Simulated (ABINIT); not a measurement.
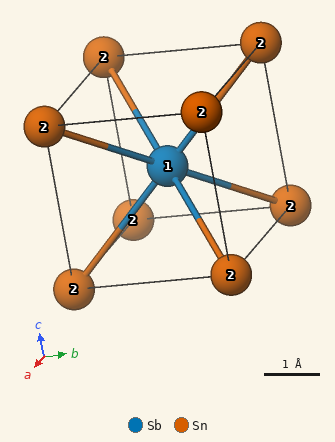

Fig. 1: The structure (ball-and-stick view of the reduced cell, seen slightly off an axis; atoms are numbered from 1 in the order of the input).

# Run report: SnSb, band-structure run (part 1 of 2)

System: SnSb (R-3m, 2 atoms in the cell).
Method: Kohn-Sham DFT of a periodic cell, LDA, JTH PAW LDA v2.0 sp, no spin polarisation (ABINIT 10.8.3).

The structure derives from an entry of the Crystallography Open Database.

### What the program printed
```
.Version 10.8.3 of ABINIT
 DATASET    1 : space group R-3 m (#166); Bravais hR (rhombohedral)
================================================================================
 Values of the parameters that define the memory need for DATASET  1.
     intxc =       0    ionmov =       0      iscf =      17    lmnmax =      13
     lnmax =       5     mgfft =      36  mpssoang =       3    mqgrid =    3001
     natom =       2  nloc_mem =       2    nspden =       1   nspinor =       1
    nsppol =       1      nsym =      12    n1xccc =       1    ntypat =       2
    occopt =       3   xclevel =       1
       mpw =        1675          nfft =       46656          nkpt =          65
 PAW method is used; the additional fine FFT grid is defined by:
   mgfftf=        48    nfftf =    110592
================================================================================
================================================================================

 DATASET    2 : space group R-3 m (#166); Bravais hR (rhombohedral)
================================================================================
 Values of the parameters that define the memory need for DATASET  2.
     intxc =       0    ionmov =       0      iscf =      -2    lmnmax =      13
     lnmax =       5     mgfft =      36  mpssoang =       3    mqgrid =    3001
     natom =       2  nloc_mem =       2    nspden =       1   nspinor =       1
    nsppol =       1      nsym =      12    n1xccc =       1    ntypat =       2
    occopt =       3   xclevel =       1
       mpw =        1665          nfft =       46656          nkpt =          12
 PAW method is used; the additional fine FFT grid is defined by:
   mgfftf=        48    nfftf =    110592
================================================================================
================================================================================

--------------------------------------------------------------------------------
------------- Echo of variables that govern the present computation ------------
--------------------------------------------------------------------------------
 -outvars: echo values of preprocessed input variables --------
            acell      1.8897261259E+00  1.8897261259E+00  1.8897261259E+00 Bohr
              amu      1.21753000E+02  1.18710000E+02
             ecut      2.00000000E+01 Hartree
           enunit           1
           getden1          0
           getden2          1
             iscf1         17
             iscf2         -2
              ixc           7
           jdtset        1    2
           kptopt1          1
           kptopt2         -2
         kptrlatt        8    0    0      0    8    0      0    0    8
          kptrlen1     6.51098237E+01
          kptrlen2     3.00000000E+01
            natom           2
            nband1          9
            nband2         13
           nbdbuf1          0
           nbdbuf2          2
           ndtset           2
           ndivsm1          0
           ndivsm2          5
            ngfft          36      36      36
          ngfftdg          48      48      48
             nkpt1         65
             nkpt2         12
            nstep         100
             nsym          12
           ntypat           2
           occopt           3
        pawecutdg      4.00000000E+01 Hartree
        prtebands           0
           prteig1          0
           prteig2          1
           prtpot1          1
           prtpot2          0
         prtvclmb1          1
         prtvclmb2          0
           prtvha1          1
           prtvha2          0
           prtvol1          0
           prtvol2         -3
            prtwf           0
            rprim      2.1534146819E+00  1.2432745463E+00  3.5737473948E+00
                      -2.1534146819E+00  1.2432745463E+00  3.5737473948E+00
                       0.0000000000E+00 -2.4865490925E+00  3.5737473948E+00
           shiftk1     0.00000000E+00  0.00000000E+00  0.00000000E+00
           shiftk2     5.00000000E-01  5.00000000E-01  5.00000000E-01
          spgroup         166
           tolvrs1     1.00000000E-09
           tolvrs2     0.00000000E+00
           tolwfr1     0.00000000E+00
           tolwfr2     1.00000000E-12
           tsmear      1.83747000E-03 Hartree
            typat      1  2
           useylm           1
           xangst      0.0000000000E+00  5.0000315008E-11  5.3606210922E+00
                       0.0000000000E+00  0.0000000000E+00  0.0000000000E+00
            xcart      0.0000000000E+00  9.4486901575E-11  1.0130105729E+01
                       0.0000000000E+00  0.0000000000E+00  0.0000000000E+00
             xred      5.0000000000E-01  5.0000000000E-01  5.0000000000E-01
                       0.0000000000E+00  0.0000000000E+00  0.0000000000E+00
            znucl       51.00000   50.00000

================================================================================

 chkinp: Checking input parameters for consistency, jdtset=   1.

 chkinp: Checking input parameters for consistency, jdtset=   2.

================================================================================
== DATASET  1 ==================================================================

--- !DatasetInfo
iteration_state: {dtset: 1, }
dimensions: {natom: 2, nkpt: 65, mband: 9, nsppol: 1, nspinor: 1, nspden: 1, mpw: 1675, }
cutoff_energies: {ecut:  20.0, pawecutdg:  40.0, }
electrons: {nelect:   9.00000000E+00, charge:   0.00000000E+00, occopt:   3.00000000E+00, tsmear:   1.83747000E-03, }
meta: {optdriver: 0, ionmov: 0, optcell: 0, iscf: 17, paral_kgb: 0, }
...

 Exchange-correlation functional for the present dataset will be:
  LDA: Perdew-Wang 92 LSD fit to Ceperley-Alder data - ixc=7
  J.P.Perdew and Y.Wang, PRB 45, 13244 (1992)

 Real(R)+Recip(G) space primitive vectors, cartesian coordinates (Bohr,Bohr^-1):
 R(1)=  4.0693640  2.3494484  6.7534038  G(1)=  0.1228693  0.0709386  0.0493578
 R(2)= -4.0693640  2.3494484  6.7534038  G(2)= -0.1228693  0.0709386  0.0493578
 R(3)=  0.0000000 -4.6988968  6.7534038  G(3)=  0.0000000 -0.1418773  0.0493578
 Unit cell volume ucvol=  3.8740607E+02 bohr^3
 Angles (23,13,12)=  5.92891996E+01  5.92891996E+01  5.92891996E+01 degrees

 Coarse grid specifications (used for wave-functions):

 getcut: wavevector=  0.0000  0.0000  0.0000  ngfft=  36  36  36
         ecut(hartree)=     20.000   => boxcut(ratio)=   2.17378

 Fine grid specifications (used for densities):

 getcut: wavevector=  0.0000  0.0000  0.0000  ngfft=  48  48  48
         ecut(hartree)=     40.000   => boxcut(ratio)=   2.04946

--- Pseudopotential description ------------------------------------------------
- pspini: atom type   1  psp file is ./Sb.LDA_PW-JTH_sp.xml
 Pseudopotential format is: paw10
 basis_size (lnmax)=  4 (lmn_size=  8), orbitals=   0   0   1   1
 Spheres core radius: rc_sph= 2.30676011
 Shapefunction is SIN type: shapef(r)=[sin(pi*r/rshp)/(pi*r/rshp)]**2
 Radius for shape functions =  2.10122246
 Compensation charge density is not taken into account in XC energy/potential

- pspini: atom type   2  psp file is ./Sn.LDA_PW-JTH_sp.xml
 Pseudopotential format is: paw10
 basis_size (lnmax)=  5 (lmn_size= 13), orbitals=   0   0   1   1   2
 Spheres core radius: rc_sph= 2.70161971
 Shapefunction is SIN type: shapef(r)=[sin(pi*r/rshp)/(pi*r/rshp)]**2
 Radius for shape functions =  2.11181860
 Compensation charge density is not taken into account in XC energy/potential

   1.91172803E+03                                ecore*ucvol(ha*bohr**3)
--------------------------------------------------------------------------------

================================================================================

--- !BeginCycle
iteration_state: {dtset: 1, }
solver: {iscf: 17, nstep: 100, nline: 4, wfoptalg: 10, }
tolerances: {tolvrs: 1.00E-09, }
...

     iter   Etot(hartree)      deltaE(h)  residm     nres2
 ETOT  1  -9.3900977429375    -9.390E+00 2.750E-01 5.878E-01
 ETOT  2  -9.4366887822276    -4.659E-02 3.430E-02 5.083E-02
 ETOT  3  -9.4363290477580     3.597E-04 7.205E-03 6.893E-03
 ETOT  4  -9.4363304253143    -1.378E-06 2.479E-03 4.569E-04
 ETOT  5  -9.4363264376712     3.988E-06 1.403E-03 3.973E-05
 ETOT  6  -9.4363265114270    -7.376E-08 6.096E-04 1.602E-06
 ETOT  7  -9.4363265146058    -3.179E-09 1.286E-03 2.892E-07
 ETOT  8  -9.4363265113247     3.281E-09 2.817E-04 7.629E-08
 ETOT  9  -9.4363265105487     7.760E-10 5.911E-04 2.635E-10

 At SCF step    9       nres2   =  2.63E-10 < tolvrs=  1.00E-09 =>converged.

 Cartesian components of stress tensor (hartree/bohr^3)
  sigma(1 1)=  6.76580651E-05  sigma(3 2)= -1.19442345E-13
  sigma(2 2)=  6.76580652E-05  sigma(3 1)=  0.00000000E+00
  sigma(3 3)=  9.59323314E-05  sigma(2 1)=  0.00000000E+00

--- !ResultsGS
iteration_state: {dtset: 1, }
comment   : Summary of ground state results
lattice_vectors:
- [  4.0693640,   2.3494484,   6.7534038, ]
- [ -4.0693640,   2.3494484,   6.7534038, ]
- [  0.0000000,  -4.6988968,   6.7534038, ]
lattice_lengths: [   8.22728,    8.22728,    8.22728, ]
lattice_angles: [ 59.289,  59.289,  59.289, ] # degrees, (23, 13, 12)
lattice_volume:   3.8740607E+02
convergence: {deltae:  7.760E-10, res2:  2.635E-10, residm:  5.911E-04, diffor: null, }
etotal    :  -9.43632651E+00
entropy   :   0.00000000E+00
fermie    :  -3.30231632E-01
cartesian_stress_tensor: # hartree/bohr^3
- [  6.76580651E-05,   0.00000000E+00,   0.00000000E+00, ]
- [  0.00000000E+00,   6.76580652E-05,  -1.19442345E-13, ]
- [  0.00000000E+00,  -1.19442345E-13,   9.59323314E-05, ]
pressure_GPa:  -2.2679E+00
xred      :
- [  5.0000E-01,   5.0000E-01,   5.0000E-01, Sb]
- [  0.0000E+00,   0.0000E+00,   0.0000E+00, Sn]
cartesian_forces: # hartree/bohr
- [ -0.00000000E+00,  -0.00000000E+00,  -0.00000000E+00, ]
- [ -0.00000000E+00,  -0.00000000E+00,  -0.00000000E+00, ]
force_length_stats: {min:   0.00000000E+00, max:   0.00000000E+00, mean:   0.00000000E+00, }
...

 Integrated electronic density in atomic spheres:
 ------------------------------------------------
 Atom  Sphere_radius  Integrated_density
    1        2.30676          2.31084886
    2        2.70162          2.42585038

================================================================================

 ----iterations are completed or convergence reached----

 Mean square residual over all n,k,spin=   14.329E-07; max=  59.114E-05
 reduced coordinates (array xred) for    2 atoms
       0.500000000000      0.500000000000      0.500000000000
       0.000000000000      0.000000000000      0.000000000000
 rms dE/dt=  0.0000E+00; max dE/dt=  0.0000E+00; dE/dt below (all hartree)
    1       0.000000000000      0.000000000000      0.000000000000
    2       0.000000000000      0.000000000000      0.000000000000

 cartesian coordinates (angstrom) at end:
    1      0.00000000000000     0.00000000005000     5.36062109220000
    2      0.00000000000000     0.00000000000000     0.00000000000000

 cartesian forces (hartree/bohr) at end:
    1     -0.00000000000000    -0.00000000000000    -0.00000000000000
    2     -0.00000000000000    -0.00000000000000    -0.00000000000000
 frms,max,avg= 0.0000000E+00 0.0000000E+00   0.000E+00  0.000E+00  0.000E+00 h/b

 cartesian forces (eV/Angstrom) at end:
    1     -0.00000000000000    -0.00000000000000    -0.00000000000000
    2     -0.00000000000000    -0.00000000000000    -0.00000000000000
 frms,max,avg= 0.0000000E+00 0.0000000E+00   0.000E+00  0.000E+00  0.000E+00 e/A
 length scales=  1.889726125908  1.889726125908  1.889726125908 bohr
              =  1.000000000000  1.000000000000  1.000000000000 angstroms
 Fermi (or HOMO) energy (eV) =  -8.98606   Average Vxc (eV)=  -9.96305
 Eigenvalues (   eV  ) for nkpt=  65  k points:
 kpt#   1, nband=  9, wtk=  0.00195, kpt=  0.0000  0.0000  0.0000 (reduced coord)
 -20.69571  -11.48671   -9.78885   -9.59345   -9.59345   -4.24026   -4.24026   -4.17072
  -3.41487
 prteigrs : prtvol=0 or 1, do not print more k-points.

--- !EnergyTerms
iteration_state     : {dtset: 1, }
comment             : Components of total free energy in Hartree
kinetic             :  2.85797229265165E+00
hartree             :  2.88393027637773E-01
xc                  : -8.41558769276948E+00
Ewald energy        : -1.00057411085039E+01
psp_core            :  4.93468791706330E+00
local_psp           :  1.27679192154226E-01
PAW spherical_terms :  7.76452889726665E-01
internal            : -9.43614348203978E+00
'-kT*entropy'       : -2.13111981141887E-04
total_energy        : -9.43635659402092E+00
total_energy_eV     : -2.56776344034713E+02
...
```

The command was `abinit run.abi > log 2>&1`.
